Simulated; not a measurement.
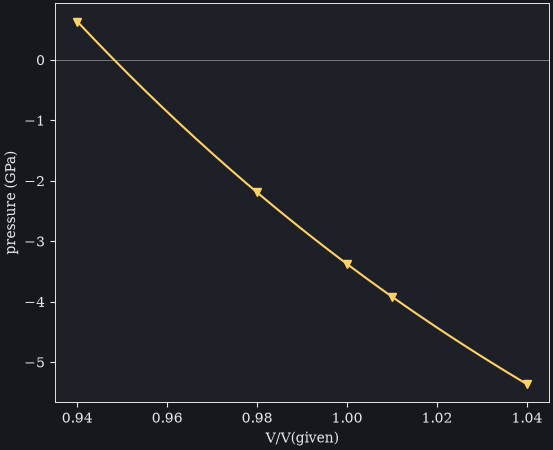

The plot gives the computed pressure against V/V(given).

Method: periodic Kohn-Sham DFT of a crystal at fixed atoms, scaled to the stated factor times the given cell; pressure positive in compression, energy less spherical unpolarised free atoms. Level: LDA.

> For which of these solids was it computed?
A. YN, Fm-3m (No. 225), 14.5 Å³/atom
B. Li, Im-3m (No. 229), 21.4 Å³/atom
C. ZnSe, F-43m (No. 216), 22.8 Å³/atom

C, ZnSe: pressure from −5.365 GPa to 0.633 GPa. The others give: YN, pressure from −14.0 GPa to 5.1 GPa; Li, pressure from −2.005 GPa to −0.814 GPa.

For Li, limits of the calculation: the volumes run don't bracket the minimum of the energy, so any equilibrium value is extrapolated.

For YN, limits of the calculation: PAW files made with PBE; small gap, it may come from the mesh.

Run times: 26 timed runs behind this took 1.1 to 9 s of wall time each (median 1.2 s), on one thread of Arm Neoverse V1 or Intel Xeon 6975P-C (Granite Rapids). The hosts were shared, so the times are rough. The program was a development build.
